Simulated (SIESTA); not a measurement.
**VClO: 6 runs along one coordinate**

System: VClO (Pmmn, 6 atoms in the cell).
Method: Kohn-Sham DFT of a periodic cell, PBEsol, PseudoDojo 0.4 standard, converted to PSML, spin-polarised (SIESTA 5.4.2).

The 6 runs differ only in the geometry, by an even scaling of the cell at fixed fractional positions. The structure derives from an entry of the Crystallography Open Database.

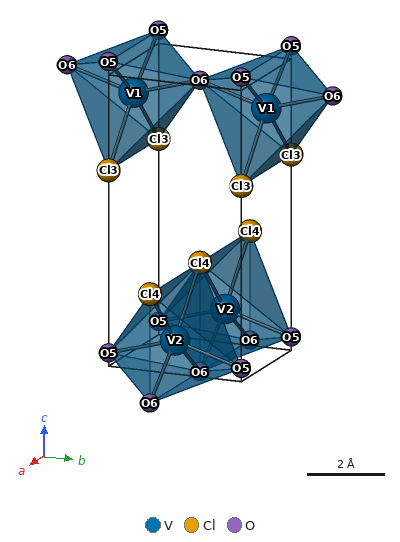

Figure 1. The structure of run 4 (polyhedral view of the cell of the calculation, seen slightly off an axis; polyhedra are completed across the faces of the cell; atoms are numbered from 1 in the order of the input). An atom can appear more than once, as a periodic image.

### Input of run 4
```
SystemName                      VClO
SystemLabel                     VClO
NumberOfSpecies                 3
NumberOfAtoms                   6
%block ChemicalSpeciesLabel
  1  23 V
  2  17 Cl
  3   8 O
%endblock ChemicalSpeciesLabel

LatticeConstant                 1.0 Ang
%block LatticeVectors
     3.3000000000     0.0000000000     0.0000000000
     0.0000000000     3.7800000000     0.0000000000
     0.0000000000     0.0000000000     7.9100000000
%endblock LatticeVectors
AtomicCoordinatesFormat         Fractional
%block AtomicCoordinatesAndAtomicSpecies
     0.5000000000     0.0000000000     0.8852000000  1  V
     0.0000000000     0.5000000000     0.1148000000  1  V
     0.0000000000     0.0000000000     0.6721000000  2  Cl
     0.5000000000     0.5000000000     0.3279000000  2  Cl
     0.0000000000     0.0000000000     0.0458000000  3  O
     0.5000000000     0.5000000000     0.9542000000  3  O
%endblock AtomicCoordinatesAndAtomicSpecies

%block kgrid.MonkhorstPack
    8   0   0  0.0
    0   7   0  0.0
    0   0   4  0.0
%endblock kgrid.MonkhorstPack
XC.Functional                   GGA
XC.Authors                      PBEsol
PAO.BasisSize                   DZP
PAO.EnergyShift                 0.003 Ry
Mesh.Cutoff                     800 Ry
Spin                            polarized
%block DM.InitSpin
    1   2.000
    2   2.000
    3   0.000
    4   0.000
    5   0.000
    6   0.000
%endblock DM.InitSpin
OccupationFunction              FD
ElectronicTemperature           0.05 eV
MaxSCFIterations                200
SCF.MustConverge                false
SCF.Mixer.Method                Pulay
SCF.Mixer.Weight                0.1
SCF.Mixer.History               10
SCF.DM.Tolerance                5.0e-05
SCF.H.Tolerance                 1.0e-03 eV
WriteForces                     true
Charge.Mulliken                 end
Charge.Hirshfeld                end
Charge.Voronoi                  end
SaveRho                         true
SaveElectrostaticPotential      true
%block PAO.Basis
  V 5
  n=3 0 2
    2.997 0.000
  n=4 0 2
    8.412 0.000
  n=3 1 2
    3.380 0.000
  n=4 1 1
    8.412
  n=3 2 2
    5.772 0.000
%endblock PAO.Basis
```

Command:
```bash
siesta VClO.fdf > VClO.out 2>&1
```

Run 2 has the same physical settings and fractional positions; its lattice vectors (Å) are:
```
   3.255400    0.000000    0.000000
   0.000000    3.728913    0.000000
   0.000000    0.000000    7.803095
```

### Results, with one run withheld

| run | volume per atom (Å³) | free energy per atom, from the lowest run given (meV) | pressure (GPa) |
| --- | --- | --- | --- |
| 1 | 15.458 | 15.46 | 6.68 |
| 2 | 15.787 | ? | ? |
| 3 | 16.116 | 0.00 | 1.05 |
| 4 | 16.445 | 0.35 | −1.33 |
| 5 | 16.774 | 5.32 | −3.47 |
| 6 | 17.103 | 14.45 | −5.39 |

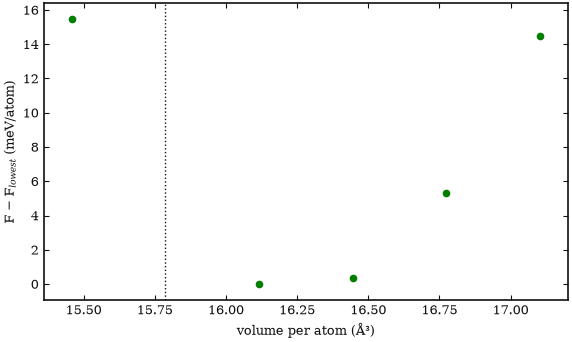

Figure 2. Free energy per atom of the runs given; the dotted line marks run 2.

Estimate the energy of run 2 from the others.

A cubic polynomial in V^(−2/3) (the Birch–Murnaghan form), fitted to the 5 runs given, misses them by under 0.01 meV per atom. With x = V^(−2/3) − 0.15515 Å⁻², it reads F = −0.19194 − 760.49 x + 5.5624e+05 x² + 8.7172e+05 x³ (meV per atom). At run 2 it gives 4.84 meV per atom, and the run itself gives 4.83. The slope of the fit gives a pressure −dF/dV of 3.71 GPa there, and the run prints 3.73 GPa. The fit has its minimum at 16.256 Å³ per atom, where V d²F/dV² gives 119 GPa. Cell shape and fractional positions are held, so this is the stiffness under even scaling; the relaxed bulk modulus wasn't computed and can be far lower in a crystal of layers, chains or molecules like this one.

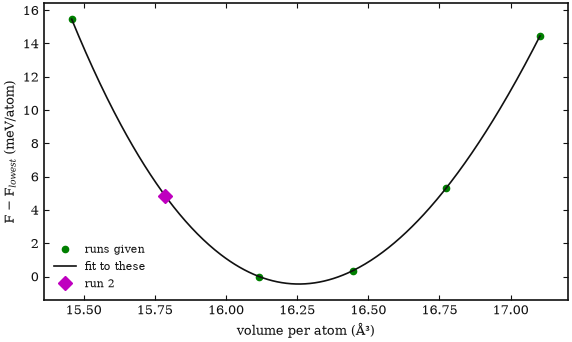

Figure 3. The fit and the withheld run.

### Some lines of the output (run 2)
```
[...]
outcell: Cell volume (Ang**3)        :     94.7226
stepf: Fermi-Dirac step function
siesta: Etot    =     -5796.115901
siesta: FreeEng =     -5796.163336
        iscf     Eharris(eV)        E_KS(eV)     FreeEng(eV)     dDmax    Ef(eV) dHmax(eV)
siesta: E_KS(eV) =            -5804.6230
siesta: E_KS - E_eggbox =     -5804.6230
siesta: Etot    =     -5804.623039
siesta: FreeEng =     -5804.668262
siesta:         Fermi =      -5.362240
siesta: Cell volume =         94.722566 Ang**3
    Orbital volume contribution        =           4.082174 eV
```

Notes: Points of doubt noted for this run: mulliken charges of long orbitals. With a small basis of atomic orbitals these values can differ much from converged plane-wave results.

Time and hardware: 6 timed runs behind this (PBEsol single point; inputs of 6 atoms) took 7.7 to 10 min of wall time each (median 8.6 min), on one thread of Intel Xeon at 2.5 GHz (Skylake/Cascade Lake). The hosts were shared with other jobs, which can slow a run.
